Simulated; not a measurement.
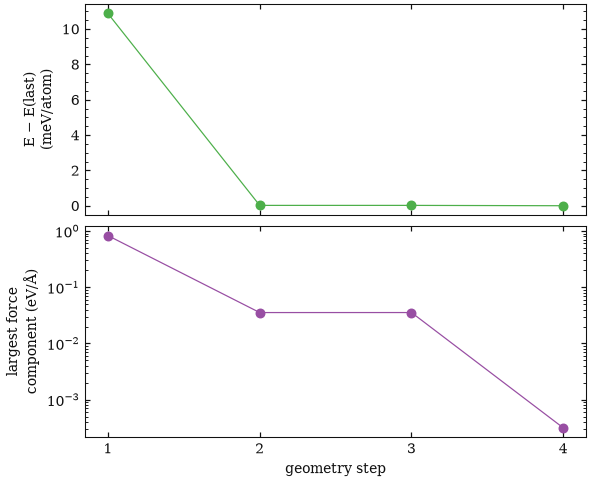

History of a geometry optimisation. NaScO2 (R-3m, 4 atoms in the cell); DFT PBE, scalar-relativistic, plane waves, PAW; cutoff 420 eV, 9×9×9 k-mesh, Gaussian smearing of 0.02 eV. Only the atoms move.

The optimisation met its thresholds at geometry 4, counting the start as the first. The energy fell by about 11 meV/atom from the first step to the last. The largest force component goes from about 0.83 eV/Å at the start to 3 × 10⁻⁴ eV/Å at the end.

The PBE relaxation behind this (4 atoms in its input) took 60 s of wall time on one thread of Intel Xeon at 2.5 GHz (Skylake/Cascade Lake). The host was shared, so the time is rough. The program was a development build.
